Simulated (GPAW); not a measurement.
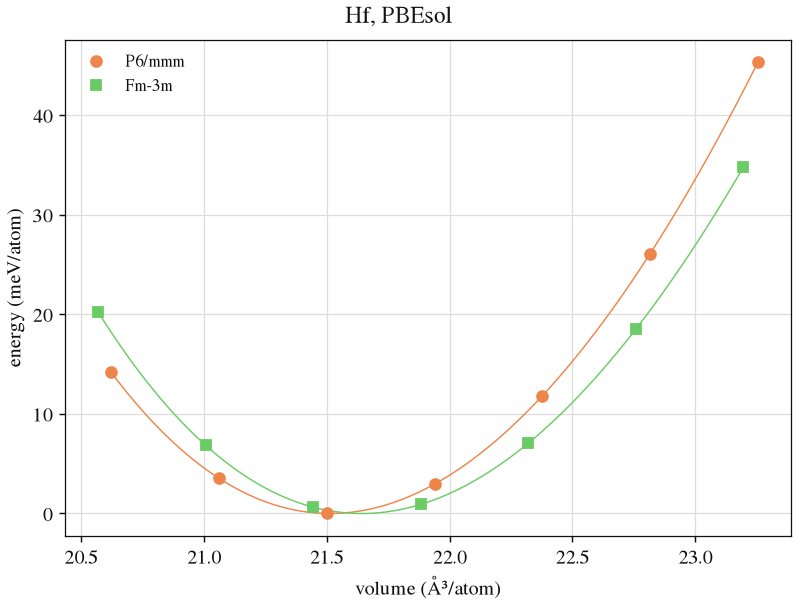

Plotted: energy against volume, with one curve for each structure, for Hf. Each energy curve has its own zero, so the curves don't rank the structures.

Calculation (GPAW 26.7.0): PAW DFT in plane waves, on a grid or in atomic orbitals, no spin polarisation; energies at scaled volumes of the given cell, shape and fractions fixed, counted from the fit's minimum, third-order Birch-Murnaghan fit. Level: PBEsol.

```tsv
setting	value
occupations	Fermi–Dirac
smearing width	0.05 eV
potentials	PAW data sets made by gpaw setup for the functional
wave cutoff	600 eV
```

Settings that differ: P6/mmm: k mesh 6×6×9; Fm-3m: k mesh 10×10×10.

Order the curves by fitted equilibrium volume, smallest first.

P6/mmm 21.513, Fm-3m 21.642 Å³/atom.

Order the curves by fitted bulk modulus, smallest first.

Fm-3m 112.1, P6/mmm 115.7 GPa.

Note: the atomic fractions, and in a volume scan the shape, are frozen while scaling, which makes layered, chain and framework solids too stiff.

The computed values:

P6/mmm:
| volume (Å³/atom) | energy (meV/atom) |
| --- | --- |
| 20.62 | 14.18 |
| 21.06 | 3.54 |
| 21.50 | 0.00 |
| 21.94 | 2.95 |
| 22.38 | 11.82 |
| 22.82 | 26.11 |
| 23.25 | 45.33 |

Fm-3m:
| volume (Å³/atom) | energy (meV/atom) |
| --- | --- |
| 20.57 | 20.22 |
| 21.01 | 6.85 |
| 21.44 | 0.64 |
| 21.88 | 0.91 |
| 22.32 | 7.06 |
| 22.76 | 18.51 |
| 23.20 | 34.75 |

Of two timed runs behind this (PBEsol equation of state), the shorter took 91 s of wall time and the longer 6.8 min, on one thread of AMD EPYC 7R43 (Zen 3) or Arm Neoverse V1. The hosts were shared with other jobs, which can slow a run.
